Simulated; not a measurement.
**Geometry relaxation, with input and output: GeMo2Si4 (part 2 of 2)**

The same run, continued: GeMo2Si4 (slab, 7 atoms in the cell); DFT PBEsol, scalar-relativistic, plane waves, PAW, no spin polarisation; cutoff 420 eV, 9×9×1 k-mesh, Gaussian smearing of 0.1 eV. The structure derives from an entry of the Crystallography Open Database. The input holds or restrains some coordinates. It belongs to a series of runs on one base structure; here: Ge put at a top Mo site.

Geometry of the input (Å; fractional positions):
```
3.1901  0.0000  0.0000
0.0000  3.1901  0.0000
0.0000  0.0000  25.4908
Si 0.0000  0.0000  0.3335
Mo 0.5000  0.5000  0.3841
Si 0.0000  0.0000  0.4347
Si 0.5000  0.5000  0.4840
Mo 0.0000  0.0000  0.5352
Si 0.5000  0.5000  0.5821
Ge 0.0000  0.0000  0.6433
```

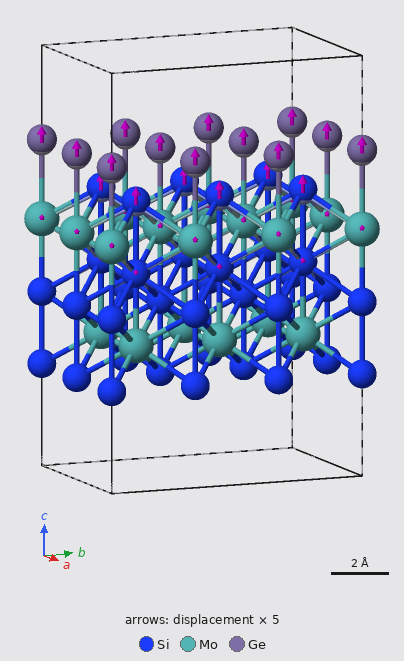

Figure 1. Start (faint) and end (solid) with the displacements as pink arrows, magnified 5 times (ball-and-stick view of the 2 × 3 repeat of the cell, with the vacuum cut short, seen slightly off an axis). The largest move is that of Si6, 0.13 Å. By element the largest moves are Si 0.13 Å, Ge 0.12 Å, Mo 0.04 Å. The cell stays as it was. Among the contacts that change: Si4–Si6 2.500 → 2.590 Å, Mo5–Ge7 2.755 → 2.836 Å, Mo5–Si6 2.553 → 2.595 Å, Si3–Mo5 2.563 → 2.602 Å. Among the angles that change: Mo5–Si6–Mo5 124.2° → 120.7°. After 3 geometry steps the energy has fallen by 52.9 meV per cell of the calculation. Largest force component left free by the constraints: 0.81 eV/Å at the start, 0.0021 eV/Å at the end. (Atoms are counted from 1 in the order of the input.)

```
WARN: The input density's exchange-correlation potential varies sharply where the density is thin. Do not read a vacuum level from v_tot or v_xc, or from such a field of the output density. On a cell that repeats whose density bears no net charge and no dipole along the vacuum's axis use v_es (v_loc + v_h of the components); under efield.dipole_correction with no amplitude use v_es + v_field, which holds any external_charges[].barrier, or the levels of the report's work_function block, which leave it out; under a non-zero efield.amplitude the vacuum is tilted and has no level; on a cell that repeats and bears such a dipole with no correction it is tilted too, and efield.dipole_correction with no amplitude gives each side of its ramp a level where efield: is served; in a cell that repeats whose density bears a net charge (total_charge, or a fill off its count) it is curved and has none; of a slab under crystal.periodic whose density bears no net charge use v_es, which has a level on each side, short of where the two are joined; of another it falls or rises all the way out and has none; of a slab beside external_charges read slab_vacuum_level instead, which it has where they leave it neutral. The grid or the basis barely resolves most such structure, and the values can differ between equally converged runs; as a rule a tighter scf.convergence.dr2_threshold does not remove it. Where the density itself ripples (under the LDA too) a higher basis.ecutwfc lessens it. The files hold the spikes' plane waves up to the density's cutoff. Files: v_tot and the like, and their columns of v_z.tsv (output.write_potential); v_xc and the like, and their columns of v_comp_z.tsv (output.write_potential_components); where files of the output density stand in their place, no point of their own thin density is over the threshold below, and this is of outcome.potential() and, of a run that writes arrays (npy), the arrays of these names. Measured: with its Gaussian average of σ = 0.25 Å subtracted twice, the exchange-correlation potential is over 0.1 eV at 33 of the grid points where the equally averaged density (valence and model cores) is under 1e-3 e/Å³, and 0.162 eV at the most among them, at an averaged density of 1.6e-7 e/Å³. See output.write_potential in the manual, Limitations
SCF converged after 5 iterations
Free energy (F): -16535.114285 eV
Harris-Foulkes:  -16535.114285 eV  (|F-HF|=1.68e-8)
Internal energy: -16535.098351 eV  (E = F + TS)
E sigma→0 (E₀):  -16535.106318 eV
Entropy (-TS):   -0.015934 eV (-2.276 meV/atom)
Fermi energy:    2.743841 eV
Dipole field:    D = -0.009934 V/Å  (p = -0.014241 e·Å, saw-weighted, corrected)
Work function:   Φ+ = 4.8238 eV   Φ− = 4.5706 eV
Levels:          The Fermi level and band energies are counted from a zero that moves with the ramp; work functions are not
--- Per-component energies (eV) ---
  E_band       = -877.997457
  E_kinetic    = 1166.888496
  E_local      = -53870.486063  (includes V_loc(G=0)·N_el)
  E_nonlocal   = 808.370718
  E_hartree    = 26170.195636
  E_xc         = -664.342953
  E_vxc        = -716.481017  (∫ρ·V_xc dr)
  E_paw        = -10258.704518  (= ΣΔE_a)
  E_vpaw       = -606.946385  (= ΣTr[D̂ρ^β])
  E_aug_tail   = 0.000349  (compensation charges beyond the density's cutoff)
  E_efield     = 0.000071  (sawtooth field / dipole correction)
  E_vefield    = 0.253468  (∫n·V_field dr)
  E_ewald      = 20111.517136
  E_core_change = 1.462778  (= ΣΔE_core)
  E_smearing   = -0.015934  (= −TS)
  E_closure    = 0.000000  (closes the sum)
  Σ components = -16535.114285   (vs F -16535.114285, Δ=0.00e0)
--- Forces (eV/Å), atoms counted from 1 ---
  atom   1  Si     0.00000000     0.00000000     0.62389870
  atom   2  Mo    -0.00000000     0.00000000    -0.34547578
  atom   3  Si    -0.00000000     0.00000000    -0.27938438
  atom   4  Si    -0.00000000    -0.00000000    -0.00027857
  atom   5  Mo     0.00000000     0.00000000     0.00208884
  atom   6  Si    -0.00000000     0.00000000    -0.00001046
  atom   7  Ge    -0.00000000     0.00000000    -0.00082095
  max |Σ_I F_I| component: 1.74e-5 eV/Å
--- Band table (eV; the first three rows and the last of 15) ---
  k-point 0: bands = ["-57.6241", "-57.5492", "-31.7924", "-31.7259", "-31.7259", "-31.7113", "-31.6610", "-31.6610", "-21.5568", "-21.5043", "-21.4687", "-21.4651", "-21.4651", "-10.0380", "-8.9750", "-7.2236", "-5.4332", "-2.8925", "-1.4219", "-0.4355", "-0.1789", "0.8041", "0.8041", "0.9524", "2.0067", "2.0067", "3.4536", "3.5402", "3.6051", "3.6620", "3.6620", "4.3417", "5.3938", "5.3938", "6.1072", "6.8883"]
  k-point 1: bands = ["-57.6219", "-57.5470", "-31.7885", "-31.7578", "-31.7228", "-31.7074", "-31.6929", "-31.6579", "-21.5525", "-21.5062", "-21.4676", "-21.4665", "-21.4649", "-9.8501", "-8.8028", "-7.0467", "-5.2912", "-2.8555", "-1.3658", "-0.6759", "-0.1970", "0.3824", "0.8468", "0.9012", "1.6181", "2.0490", "2.6453", "2.8403", "3.0483", "3.8789", "4.2928", "4.5175", "4.8268", "5.7329", "5.9485", "6.9038"]
  k-point 2: bands = ["-57.6162", "-57.5413", "-31.8378", "-31.7793", "-31.7723", "-31.7151", "-31.6977", "-31.6501", "-21.5423", "-21.5109", "-21.4733", "-21.4643", "-21.4612", "-9.3003", "-8.2965", "-6.5448", "-4.9241", "-3.0621", "-1.6850", "-1.2612", "-0.5662", "0.0192", "0.7138", "1.0422", "1.0844", "1.7070", "1.8725", "2.1492", "2.4483", "3.6102", "4.2951", "4.7711", "5.2545", "5.3630", "6.6304", "6.6589"]
  k-point 14: bands = ["-57.5874", "-57.5124", "-31.9457", "-31.9447", "-31.8811", "-31.8801", "-31.7318", "-31.6508", "-21.5405", "-21.4822", "-21.4812", "-21.4805", "-21.4406", "-6.0777", "-5.9318", "-3.9845", "-3.7966", "-3.3225", "-2.3844", "-1.9169", "-1.6305", "-1.3859", "-0.7851", "-0.6299", "0.4402", "0.8744", "1.0484", "1.2762", "2.4460", "2.6797", "3.1574", "3.7304", "5.1688", "5.4370", "5.4858", "6.2659"]
--- Relaxed structure (4 steps of the walk, 4 accepted, 0 SCFs on fresh bases) ---
  F+E_penalty+E_count = -16535.11428527 eV   max|allowed force component| = 2.089e-3 eV/Å
  atoms:
    - { symbol: Si, position: [0.0, 0.0, 0.33345343669999994] }
    - { symbol: Mo, position: [0.49999999999999994, 0.49999999999999994, 0.38406232] }
    - { symbol: Si, position: [0.0, 0.0, 0.43467120309999996] }
    - { symbol: Si, position: [0.49999999999999994, 0.49999999999999994, 0.48546703147254283] }
    - { symbol: Mo, position: [2.357052226563167e-18, 7.546581429850004e-35, 0.5367353943330172] }
    - { symbol: Si, position: [0.49999999999999994, 0.49999999999999994, 0.5870666780811046] }
    - { symbol: Ge, position: [7.319231491627164e-18, 2.3847197318326013e-33, 0.6479986963787179] }
```

**Trajectory as extended XYZ (Å, eV, eV/Å), 4 frames, from step=1 to step=4**
```
7
Lattice="3.1901 0.0000 0.0000 0.0000 3.1901 0.0000 0.0000 0.0000 25.4908" Properties=species:S:1:pos:R:3:forces:R:3 step=1 energy=-16535.06138
Si    0.0000    0.0000    8.5000    0.0000   0.0000   0.6170
Mo    1.5950    1.5950    9.7901    0.0000   0.0000  -0.5067
Si    0.0000    0.0000   11.0801    0.0000   0.0000  -0.5477
Si    1.5950    1.5950   12.3381    0.0000   0.0000  -0.2095
Mo    0.0000    0.0000   13.6431    0.0000   0.0000  -0.4263
Si    1.5950    1.5950   14.8378    0.0000   0.0000   0.8097
Ge    0.0000    0.0000   16.3978    0.0000   0.0000   0.2633
7
Lattice="3.1901 0.0000 0.0000 0.0000 3.1901 0.0000 0.0000 0.0000 25.4908" Properties=species:S:1:pos:R:3:forces:R:3 step=2 energy=-16535.11142
Si    0.0000    0.0000    8.5000    0.0000   0.0000   0.6234
Mo    1.5950    1.5950    9.7901    0.0000   0.0000  -0.3933
Si    0.0000    0.0000   11.0801    0.0000   0.0000  -0.3073
Si    1.5950    1.5950   12.3660    0.0000   0.0000   0.0275
Mo    0.0000    0.0000   13.6744    0.0000   0.0000   0.0102
Si    1.5950    1.5950   14.9447    0.0000   0.0000   0.1668
Ge    0.0000    0.0000   16.5338    0.0000   0.0000  -0.1280
7
Lattice="3.1901 0.0000 0.0000 0.0000 3.1901 0.0000 0.0000 0.0000 25.4908" Properties=species:S:1:pos:R:3:forces:R:3 step=3 energy=-16535.11415
Si    0.0000    0.0000    8.5000    0.0000   0.0000   0.6238
Mo    1.5950    1.5950    9.7901    0.0000   0.0000  -0.3547
Si    0.0000    0.0000   11.0801    0.0000   0.0000  -0.2838
Si    1.5950    1.5950   12.3730    0.0000   0.0000   0.0093
Mo    0.0000    0.0000   13.6807    0.0000   0.0000   0.0000
Si    1.5950    1.5950   14.9610    0.0000   0.0000   0.0341
Ge    0.0000    0.0000   16.5218    0.0000   0.0000  -0.0286
7
Lattice="3.1901 0.0000 0.0000 0.0000 3.1901 0.0000 0.0000 0.0000 25.4908" Properties=species:S:1:pos:R:3:forces:R:3 step=4 energy=-16535.11428
Si    0.0000    0.0000    8.5000    0.0000   0.0000   0.6239
Mo    1.5950    1.5950    9.7901    0.0000   0.0000  -0.3455
Si    0.0000    0.0000   11.0801    0.0000   0.0000  -0.2794
Si    1.5950    1.5950   12.3750    0.0000   0.0000  -0.0003
Mo    0.0000    0.0000   13.6818    0.0000   0.0000   0.0021
Si    1.5950    1.5950   14.9648    0.0000   0.0000   0.0000
Ge    0.0000    0.0000   16.5180    0.0000   0.0000  -0.0008
```

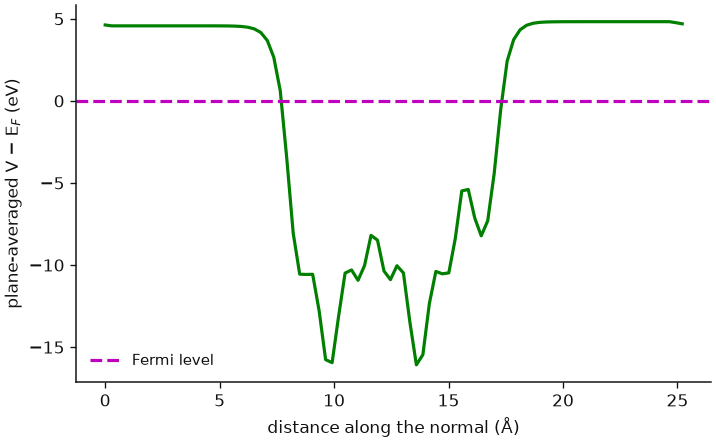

Figure 2. Plane average of the electrostatic potential energy of an electron across the cell, from the Fermi level. The vacuum level lies 4.82 eV above the Fermi level on the upper side and 4.57 eV on the lower.

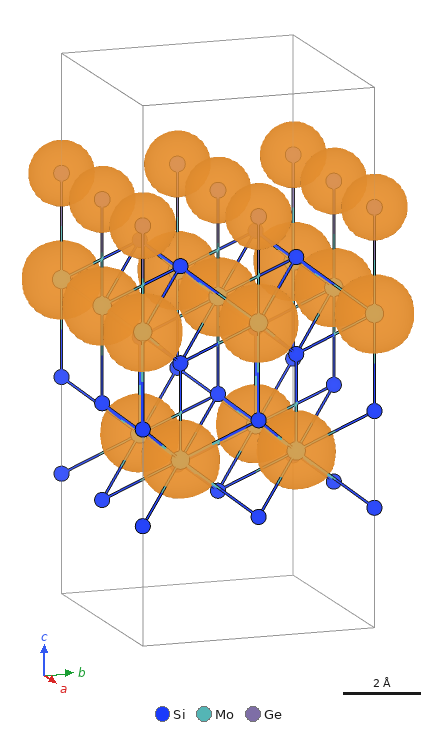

Figure 3. Isosurface of the valence electron density at 0.6 e/Å³ (orange), seen slightly off an axis. Sticks mark near contacts. At this value the density breaks into separate islands; it holds about 55 % of the electrons treated as valence (semicore included). It is pinched off along the Si–Mo (2.59 Å) and Ge–Mo (2.84 Å) contacts. On the grid the lowest density along these lines, outside the cores, is 0.43 e/Å³ (Si–Mo, 2.59 Å) and 0.29 e/Å³ (Ge–Mo, 2.84 Å). The fields are those of the smooth PAW valence density.

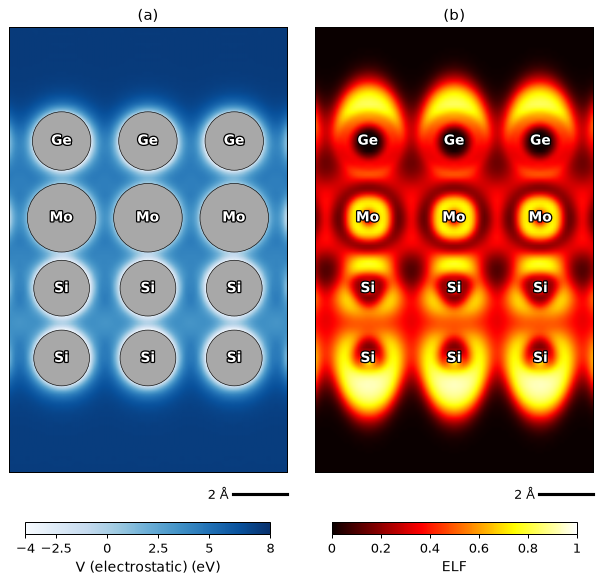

Figure 4. (a) electrostatic potential (local pseudopotential plus Hartree) felt by an electron; (b) ELF on the (010) plane of the calculation cell, a cut from vacuum to vacuum. Grey discs, where drawn, cover atomic cores. The section cuts through Si, Mo and Ge sites. Si–Mo (2.60 Å): the ELF is about 0.40 at the midpoint. Ge–Mo (2.84 Å): the ELF is about 0.35 at the midpoint; no localised pair between them. The strong features right at Mo lie inside the PAW spheres (semicore, d or f shells) and say nothing about bonding.

**Summary**

```csv
quantity,value
outcome,converged under the restraints of the input
electrons treated,58
free energy,−16535.1143 eV
"work function, top face",4.82 eV
"work function, bottom face",4.57 eV
Fermi energy,2.744 eV
gap on the k-point mesh,none (metallic)
final volume,259.41 Å³
work function (upper face),4.82 eV
"largest force (length of the vector) at the end, held atoms and coordinates included",0.624 eV/Å
wall time,91 s
peak memory,0.53 GiB
```

**Remarks**

Warnings of the run: the exchange-correlation potential is rough where the density is thin.

Hardware: one thread of Intel Xeon at 2.7 GHz. The host was shared, and the program was a development build.
